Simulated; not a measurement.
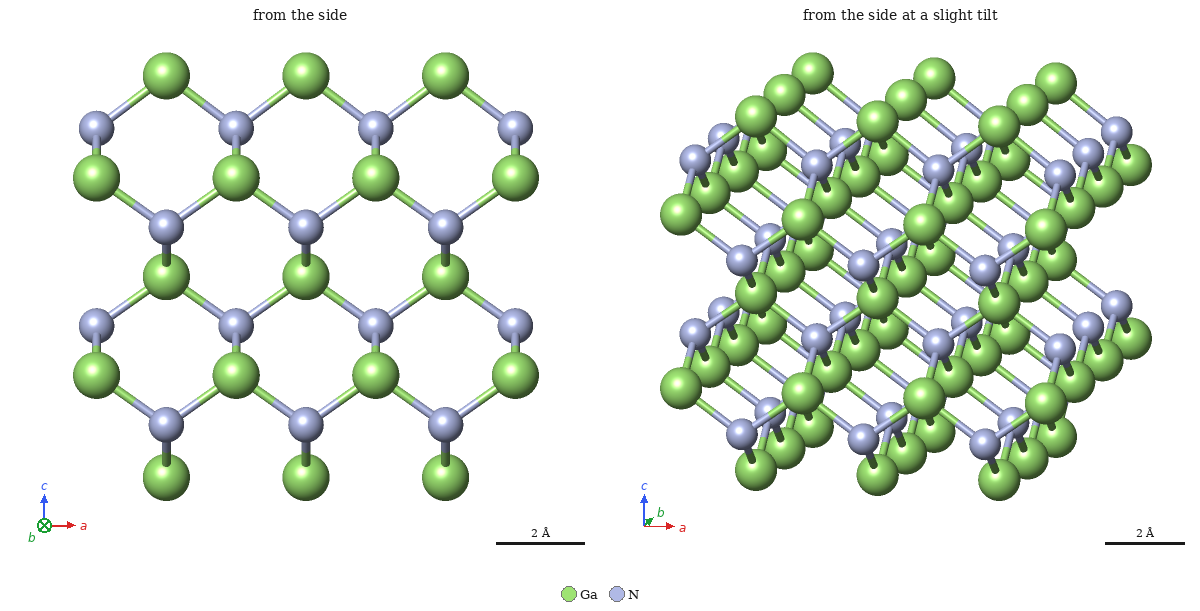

A ball-and-stick picture of a periodic slab, seen from the side and from the side at a slight tilt. The surface normal points up in side views; the vacuum is left out. 3×3 cells are drawn in the plane, with atoms at the edges repeated.

The cell holds 5 Ga, 4 N. The slab was cut from bulk GaN (F-43m).

### Which elements lie outermost on each side?

The top face ends in Ga, the bottom face in Ga. The two faces are alike.

### How thick is it?

About 9 Å from the lowest to the highest atom.

### What is the order of the atomic planes, starting from the top?

Nine planes: Ga / N / Ga / N / Ga / N / Ga / N / Ga.

### Which crystal face is exposed?

(1 0 0).

It goes back to a structure based on an entry of the Materials Project, from which, or from its relaxed cell, a slab was cut. The atoms were relaxed in a fixed cell with the program, DFT PBEsol, scalar-relativistic, plane waves, PAW.

Timing: the PBEsol relaxation behind this (9 atoms in its input) took 2.6 min of wall time on one thread of Arm Neoverse V1, with a peak memory of 0.54 GiB. The host was shared, so the time is rough. The program was a development build.
